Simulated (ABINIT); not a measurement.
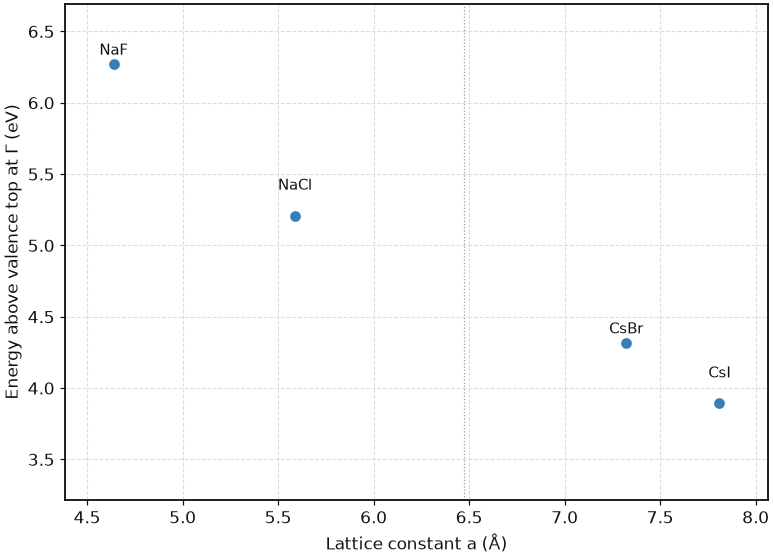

Lowest conduction level at Γ, counted from the valence-band top at Γ, for five rocksalt crystals against the lattice constant, each in its database cell. All by ABINIT with PBE, without spin-orbit coupling, no moments; potentials: JTH PAW PBE v2.0.

```
compound  a (Å)    k mesh  Γ (eV)
     NaF  4.640  10×10×10    6.27
    NaCl  5.588     8×8×8    5.21
    CsBr  7.322     6×6×6    4.32
     CsI  7.810     6×6×6    3.89
```

> NaI (a = 6.473 Å, dotted line) is left out. Estimate its value at Γ.

A straight line through the other values at Γ gives 4.83 eV. The run gives 3.64 eV at Γ, so the line misses by 1.19 eV: a straight line in the lattice constant doesn't capture this level.

> Does the value at Γ follow the lattice constant?

Loosely: it tends to fall by about 0.7 eV per Å (correlation −0.86). More than one element changes from compound to compound, so size isn't the only cause. The lowest value is 3.64 eV (NaI) and the highest 6.27 eV (NaF).

LDA, GGA and most meta-GGA functionals understate gaps. Spin-orbit coupling is left out, which matters for Cs, I and Br. NaCl: the cell is a database's computed one. The usual form of CsBr is CsCl-type. The usual form of CsI is CsCl-type. The cells aren't all at rest for this functional, so they lie at different pressures.

Timing: 5 timed runs behind this (PBE single point; inputs of 2 atoms) needed 22 to 33 s of wall time each (median 28 s), on one thread of various AMD EPYC, Arm Neoverse and Intel Xeon processors. Launch command: `abinit run.abi > log 2>&1`. The hosts were shared with other jobs.
